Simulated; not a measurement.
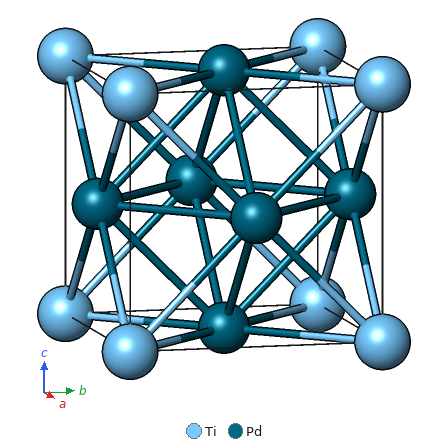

System: TiPd₃, space group Pm-3m (No. 221). The picture shows the conventional cell.

Starting cell:
```
Ti Pd
1.0
     3.80829    0.00000    0.00000
     0.00000    3.80829    0.00000
     0.00000    0.00000    3.80829
Ti Pd
1 3
Cartesian
  0.0000 0.0000 0.0000
  0.0000 1.9041 1.9041
  1.9041 0.0000 1.9041
  1.9041 1.9041 0.0000
```

How it was computed, with an electronic-structure code: harmonic phonon frequencies at the zone centre with atoms at rest in the given cell, without the long-range term of polar modes, the three translations left out, imaginary frequencies are negative; plane waves with PAW datasets, Γ-centred k mesh. Level: LDA, no spin polarisation.

```
                            setting            value
                        wave cutoff           420 eV
                             k mesh         12×12×12
                        occupations      Fermi–Dirac
                     smearing width          0.15 eV
volume relative to the relaxed cell             0.98
                      phonon method  linear response
```

Describe the result: the zone-centre optical phonon frequencies (the three acoustic modes are left out).

No frequency is imaginary, so the structure is stable to these displacements (zone-boundary modes weren't tested here). The highest mode lies at 236.3 cm⁻¹. The optical modes lie at 152.5 (×3), 169.0 (×3), 236.3 (×3) cm⁻¹.

| frequency (cm⁻¹) |
| --- |
| 152.5 |
| 152.5 |
| 152.5 |
| 169.0 |
| 169.0 |
| 169.0 |
| 236.3 |
| 236.3 |
| 236.3 |

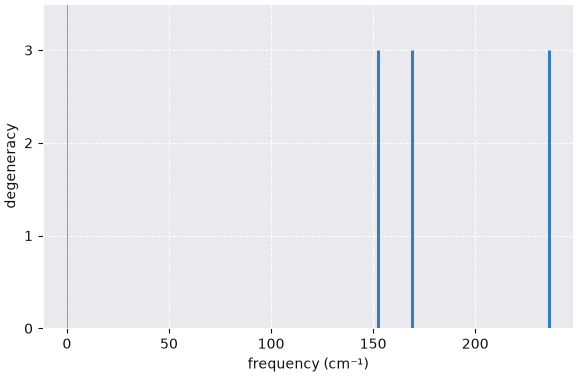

Limits of the calculation: metal sensitive to the k mesh.

The LDA phonon run behind this took 6 min of wall time on one thread of Arm Neoverse V2, with a peak memory of 2.2 GiB. Launch command: `dft run input.yaml --threads 1 --pin off --max-ram 3072MiB --backend cpu --events-out ev --progress --plain --runs-dir out`. The host was shared, and the program was a development build.
